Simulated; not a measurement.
The input:

```
crystal:
  lattice:
    - [0.0, 2.899014, 2.899014]
    - [2.899014, 0.0, 2.899014]
    - [2.899014, 2.899014, 0.0]
  atoms:
    - { symbol: Ag, position: [0.0, 0.0, 0.0] }
    - { symbol: Br, position: [0.5, 0.5, 0.5] }
  symmetry: { tolerance: 0.0003 }
kpoints:
  mp_grid: { grid: [10, 10, 10], shift: [0, 0, 0] }
  band_path:
    path:
      - [0.0, 0.0, 0.0]
      - [0.5, 0.0, 0.5]
      - [0.625, 0.25, 0.625]
      - [0.375, 0.375, 0.75]
      - [0.0, 0.0, 0.0]
      - [0.5, 0.5, 0.5]
      - [0.5, 0.25, 0.75]
      - [0.5, 0.0, 0.5]
    npoints: 8
magnetization:
  spin_polarized: false
scf:
  occupations: { method: fermi_dirac }
  lower_state_search: "off"
  max_iter: 200
hamiltonian:
  pseudopotentials: { kind: paw }
  xc: pbe
basis:
  ecutwfc: 420
  fft_grid_basis: typed
output:
  forces: true
  stress: true
  eigenvalues: true
  bader: true
  populations: true
  elf: true
  write_potential: true
  volumetric_format: npy
  dos:
    e_range: [-12, 8]
    de: 0.05
    projected: { site_lists: { Ag: [Ag], Br: [Br] } }
checkpoint:
  read: saved_state
```

What does the calculation give for the electronic structure? The path is Γ–X–U–K–Γ–L–W–X.

The material is gapped. The gap along this path is 0.68 eV and indirect, from the valence-band top at L to the conduction-band bottom at Γ; the smallest direct gap is 2.51 eV, at Γ. Two bands meet at the valence-band top at L: it is doubly degenerate (spin aside). The direct gaps are 5.19 eV at W, 3.88 eV at X and 3.82 eV at L. By projected weight, the top eV of the valence band is Br (55 %) and Ag (45 %).

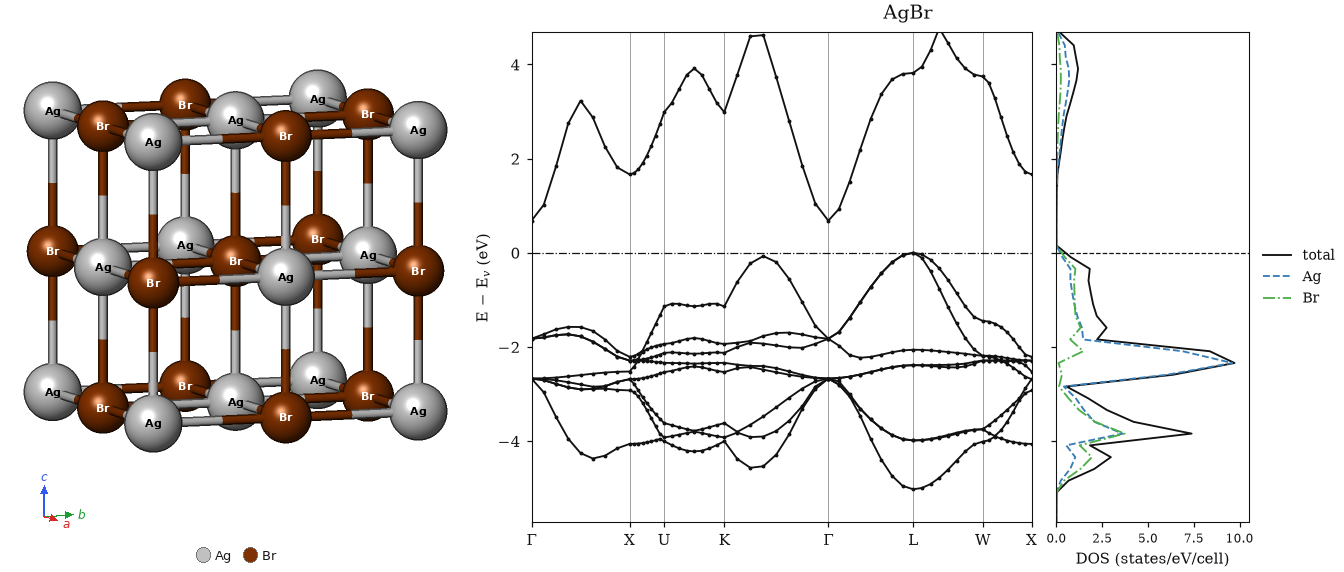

Band structure and density of states, beside the structure. Energies are counted from the top of the valence band. The path runs straight from each named point to the next. The partial curves are projected on Löwdin-orthogonalised atomic shells.

Run time: the run behind this (2 atoms in its input) took 9.7 s of wall time on one thread (processor not recorded). The program was a development build.
